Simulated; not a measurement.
# Ga₄Sb₄H₄C: single-point calculation (part 2 of 2)

Continued. System: Ga₄Sb₄H₄C (slab, 26 atoms in the cell). Method: DFT PBE, scalar-relativistic, plane waves, PAW, no spin polarisation; cutoff 420 eV, 3×3×1 k-mesh, Gaussian smearing of 0.1 eV. The structure derives from an entry of the Crystallography Open Database. It belongs to a series of runs on one base structure; here: the whole at its places in the relaxed adsorbed structure.

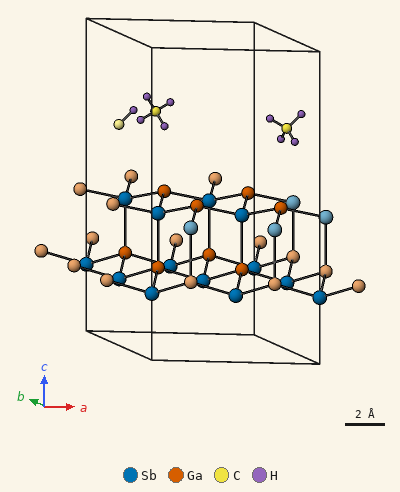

**Figure 1.** The input geometry (ball-and-stick view of the cell of the calculation, with the vacuum cut short, seen slightly off an axis; neighbours outside the cell are drawn fainter).

Log, continued:
```
--- Forces (eV/Å), atoms counted from 1 ---
  atom   1  Sb     0.00072183    -0.00003662     0.20759020
  atom   2  Sb     0.00016508     0.00016730     0.20104086
  atom   3  Sb    -0.00025289     0.00078048     0.20036851
  atom   4  Sb     0.00093448     0.00003911     0.20605776
  atom   5  Ga    -0.00507451     0.00167918    -0.20470522
  atom   6  Ga     0.00342083    -0.00224504    -0.20566169
  atom   7  Ga     0.00453070    -0.00257072    -0.20771684
  atom   8  Ga    -0.00340717     0.00280345    -0.20514411
  atom   9  Sb     0.00432723    -0.00440122    -0.00327335
  atom  10  Sb    -0.00513717     0.00285024    -0.00111822
  atom  11  Sb    -0.00495482     0.00308510    -0.00053133
  atom  12  Sb     0.00573674    -0.00164053    -0.00359507
  atom  13  Ga    -0.00813312     0.00307744     0.00669128
  atom  14  Ga     0.00548927    -0.00527963     0.00078396
  atom  15  Ga     0.00856693    -0.00287495     0.00135862
  atom  16  Ga    -0.00588175     0.00522693     0.00806462
  atom  17  C      0.00594457    -0.01522296     0.00403932
  atom  18  H      0.00956728     0.01717052    -0.02039160
  atom  19  H     -0.01569343     0.01628873     0.01613456
  atom  20  H      0.00475298    -0.00716418     0.00103867
  atom  21  H     -0.00424212    -0.01226451    -0.00189511
  atom  22  C      0.01153561    -0.00243667     0.00184792
  atom  23  H     -0.01312298    -0.01012650    -0.01458533
  atom  24  H      0.00535454    -0.00257673     0.00441488
  atom  25  H     -0.01306011     0.01492356     0.01086856
  atom  26  H      0.00791898     0.00074994    -0.00162455
  max |Σ_I F_I| component: 5.73e-5 eV/Å
--- Band table (eV; the first three rows and the last of 5) ---
  k-point 0: bands = ["-29.7130", "-29.7128", "-29.7121", "-29.7112", "-29.7108", "-29.7083", "-29.7075", "-29.7071", "-29.7016", "-29.6996", "-29.6990", "-29.6982", "-29.6879", "-29.6872", "-29.6868", "-29.6864", "-29.6862", "-29.6857", "-29.6854", "-29.6847", "-28.7087", "-28.7084", "-28.7069", "-28.7066", "-28.7041", "-28.7024", "-28.7014", "-28.7008", "-28.6795", "-28.6794", "-28.6781", "-28.6779", "-28.6766", "-28.6747", "-28.6738", "-28.6736", "-28.6731", "-28.6729", "-28.6703", "-28.6693", "-16.0612", "-16.0457", "-16.0412", "-16.0398", "-16.0249", "-16.0244", "-16.0243", "-16.0133", "-16.0102", "-16.0075", "-16.0060", "-16.0040", "-15.9637", "-15.9629", "-15.9597", "-15.9530", "-15.9504", "-15.9364", "-15.9339", "-15.9324", "-15.1357", "-15.1222", "-15.1219", "-15.1215", "-15.1036", "-15.1034", "-15.1032", "-15.0868", "-15.0868", "-15.0865", "-15.0853", "-15.0852", "-15.0384", "-15.0382", "-15.0379", "-15.0306", "-15.0305", "-15.0172", "-15.0170", "-15.0168", "-14.0540", "-13.9906", "-11.6188", "-10.2962", "-10.2788", "-10.2768", "-10.2751", "-8.9993", "-8.9974", "-8.9957", "-7.2972", "-7.2906", "-7.2840", "-6.6258", "-6.4808", "-6.4437", "-6.4205", "-6.3914", "-6.2981", "-6.2974", "-6.2967", "-6.2413", "-5.1738", "-3.0404", "-3.0378", "-3.0353", "-2.8862", "-2.8848", "-2.8841", "-2.6053", "-1.7582", "-1.7580", "-1.7263", "-1.7259", "-1.7255", "-1.6109", "-1.6037", "-1.5978", "-0.7045", "-0.4935", "-0.4934", "-0.0397", "-0.0293", "-0.0184", "0.3352", "0.5388", "0.5466", "0.5533", "1.1273", "1.1284", "1.1318", "1.2216", "2.1993", "2.2060", "2.2082", "2.3074", "2.5091", "2.5106", "3.3308", "3.4183", "3.4187", "3.9326", "4.1460", "4.1868", "4.2012", "4.2530"]
  k-point 1: bands = ["-29.7124", "-29.7122", "-29.7118", "-29.7112", "-29.7099", "-29.7089", "-29.7082", "-29.7079", "-29.7011", "-29.7000", "-29.6991", "-29.6985", "-29.6877", "-29.6871", "-29.6868", "-29.6865", "-29.6862", "-29.6857", "-29.6855", "-29.6848", "-28.7082", "-28.7081", "-28.7069", "-28.7066", "-28.7033", "-28.7026", "-28.7019", "-28.7016", "-28.6794", "-28.6794", "-28.6780", "-28.6780", "-28.6764", "-28.6748", "-28.6737", "-28.6736", "-28.6731", "-28.6730", "-28.6702", "-28.6695", "-16.0571", "-16.0491", "-16.0397", "-16.0390", "-16.0251", "-16.0250", "-16.0205", "-16.0153", "-16.0104", "-16.0086", "-16.0063", "-16.0055", "-15.9628", "-15.9624", "-15.9582", "-15.9546", "-15.9471", "-15.9395", "-15.9345", "-15.9341", "-15.1326", "-15.1259", "-15.1212", "-15.1211", "-15.1029", "-15.1028", "-15.0983", "-15.0895", "-15.0878", "-15.0877", "-15.0863", "-15.0856", "-15.0370", "-15.0369", "-15.0362", "-15.0325", "-15.0272", "-15.0205", "-15.0184", "-15.0183", "-14.0400", "-14.0051", "-11.3860", "-10.7654", "-10.3081", "-10.3076", "-10.0641", "-9.4516", "-9.0123", "-9.0120", "-7.1355", "-7.1344", "-6.5553", "-6.5032", "-6.4745", "-6.4376", "-6.4192", "-6.3727", "-6.3176", "-6.0980", "-6.0979", "-5.4119", "-5.3216", "-3.8564", "-3.7849", "-3.7843", "-3.1930", "-2.8570", "-2.8559", "-2.7938", "-2.6722", "-2.5612", "-2.5608", "-2.1818", "-1.4881", "-1.4824", "-1.3656", "-1.0494", "-1.0484", "-0.8945", "-0.1358", "-0.1310", "-0.0921", "0.4275", "0.6883", "0.8836", "1.6535", "1.7129", "1.7154", "1.7897", "1.9748", "1.9774", "2.4726", "2.6455", "2.7604", "3.0633", "3.0715", "3.2739", "3.3191", "3.4074", "3.6193", "3.6642", "3.6957", "3.9628", "4.0634", "4.1379"]
  k-point 2: bands = ["-29.7125", "-29.7123", "-29.7114", "-29.7112", "-29.7101", "-29.7090", "-29.7082", "-29.7078", "-29.7012", "-29.6997", "-29.6994", "-29.6984", "-29.6877", "-29.6871", "-29.6867", "-29.6865", "-29.6862", "-29.6859", "-29.6854", "-29.6847", "-28.7082", "-28.7080", "-28.7069", "-28.7066", "-28.7033", "-28.7026", "-28.7019", "-28.7016", "-28.6794", "-28.6794", "-28.6780", "-28.6780", "-28.6764", "-28.6748", "-28.6737", "-28.6736", "-28.6731", "-28.6730", "-28.6702", "-28.6695", "-16.0571", "-16.0491", "-16.0398", "-16.0390", "-16.0252", "-16.0249", "-16.0205", "-16.0153", "-16.0104", "-16.0086", "-16.0063", "-16.0055", "-15.9628", "-15.9624", "-15.9582", "-15.9545", "-15.9471", "-15.9395", "-15.9345", "-15.9341", "-15.1326", "-15.1259", "-15.1213", "-15.1210", "-15.1029", "-15.1028", "-15.0983", "-15.0895", "-15.0879", "-15.0877", "-15.0863", "-15.0855", "-15.0370", "-15.0369", "-15.0362", "-15.0325", "-15.0272", "-15.0205", "-15.0184", "-15.0183", "-14.0400", "-14.0051", "-11.3860", "-10.7653", "-10.3085", "-10.3072", "-10.0641", "-9.4516", "-9.0124", "-9.0118", "-7.1352", "-7.1341", "-6.5551", "-6.5056", "-6.4726", "-6.4370", "-6.4193", "-6.3733", "-6.3177", "-6.0983", "-6.0977", "-5.4117", "-5.3218", "-3.8562", "-3.7851", "-3.7841", "-3.1925", "-2.8575", "-2.8563", "-2.7938", "-2.6723", "-2.5612", "-2.5610", "-2.1817", "-1.4881", "-1.4822", "-1.3656", "-1.0491", "-1.0476", "-0.8946", "-0.1354", "-0.1292", "-0.0929", "0.4275", "0.6861", "0.8816", "1.6505", "1.7113", "1.7134", "1.7882", "1.9761", "1.9780", "2.4765", "2.6487", "2.7647", "3.0648", "3.0686", "3.2713", "3.3247", "3.4056", "3.6179", "3.6712", "3.6959", "3.9446", "4.0283", "4.1327"]
  k-point 4: bands = ["-29.7128", "-29.7121", "-29.7112", "-29.7109", "-29.7104", "-29.7091", "-29.7082", "-29.7077", "-29.7011", "-29.7000", "-29.6992", "-29.6985", "-29.6878", "-29.6870", "-29.6867", "-29.6864", "-29.6863", "-29.6857", "-29.6856", "-29.6847", "-28.7087", "-28.7081", "-28.7065", "-28.7060", "-28.7041", "-28.7030", "-28.7019", "-28.7011", "-28.6795", "-28.6794", "-28.6780", "-28.6779", "-28.6764", "-28.6747", "-28.6738", "-28.6737", "-28.6731", "-28.6729", "-28.6704", "-28.6693", "-16.0578", "-16.0451", "-16.0444", "-16.0382", "-16.0248", "-16.0243", "-16.0213", "-16.0133", "-16.0112", "-16.0105", "-16.0071", "-16.0039", "-15.9634", "-15.9614", "-15.9594", "-15.9517", "-15.9496", "-15.9376", "-15.9370", "-15.9329", "-15.1326", "-15.1259", "-15.1215", "-15.1209", "-15.1031", "-15.1027", "-15.0983", "-15.0895", "-15.0880", "-15.0876", "-15.0865", "-15.0854", "-15.0371", "-15.0367", "-15.0363", "-15.0324", "-15.0273", "-15.0204", "-15.0185", "-15.0181", "-14.0539", "-13.9907", "-11.3861", "-10.7654", "-10.3094", "-10.3062", "-10.0641", "-9.4516", "-9.0139", "-9.0103", "-7.1416", "-7.1279", "-6.6268", "-6.5269", "-6.4499", "-6.4320", "-6.4082", "-6.3893", "-6.2411", "-6.0987", "-6.0974", "-5.4119", "-5.3217", "-3.8564", "-3.7874", "-3.7819", "-3.1928", "-2.8571", "-2.8560", "-2.7941", "-2.6721", "-2.5615", "-2.5606", "-2.1818", "-1.4881", "-1.4826", "-1.3651", "-1.0531", "-1.0447", "-0.8945", "-0.1453", "-0.1159", "-0.0969", "0.4272", "0.6883", "0.8834", "1.6517", "1.7089", "1.7163", "1.7897", "1.9687", "1.9847", "2.4527", "2.6474", "2.7601", "3.0619", "3.0688", "3.2741", "3.3230", "3.4268", "3.6335", "3.6619", "3.6857", "3.9961", "4.0572", "4.1301"]
```

Summary:

```json
{"quantity": "outcome", "value": "converged"}
{"quantity": "electrons treated", "value": "240"}
{"quantity": "free energy", "value": "−82769.1802 eV"}
{"quantity": "work function, top face", "value": "3.51 eV"}
{"quantity": "work function, bottom face", "value": "4.96 eV"}
{"quantity": "Fermi energy", "value": "−0.496 eV"}
{"quantity": "gap on the k-point mesh", "value": "none (metallic)"}
{"quantity": "work function (upper face)", "value": "3.51 eV"}
{"quantity": "largest force (length of the vector)", "value": "0.208 eV/Å"}
{"quantity": "hardware", "value": "4 threads of Arm Neoverse V1, 24 GiB of memory available, shared host"}
{"quantity": "wall time", "value": "46 s (CPU time 3 min)"}
{"quantity": "peak memory", "value": "4.1 GiB"}
```
